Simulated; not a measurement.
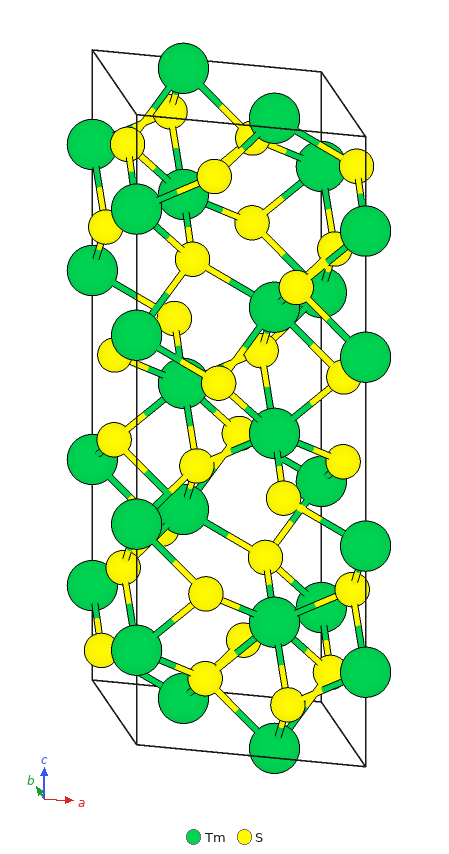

View slightly off an axis, drawn as a ball-and-stick model. The edges of the conventional unit cell are marked.

The composition is Tm$_{2}$S$_{3}$.

Question: Which prototype does it follow?

Answer: Corundum.

Question: Describe the environment of the Tm atoms.

Answer: Six S in a distorted octahedral arrangement.

Question: What is the coordination of S?

Answer: Each S has four Tm.

Question: Does the bonding give isolated units, chains, sheets or a framework?

Answer: The bonds build a three-dimensional framework.

The structure was taken from a structure as deposited in the Crystallography Open Database. Earlier steps of the study may have refined or changed the cell and positions. An electronic-structure calculation with the program was run on it.

Run time: the run behind this (10 atoms in its input) needed 6.1 min on 2 threads of Arm Neoverse N1, with a peak memory of 1.5 GiB. The host was shared, and the program was a development build.
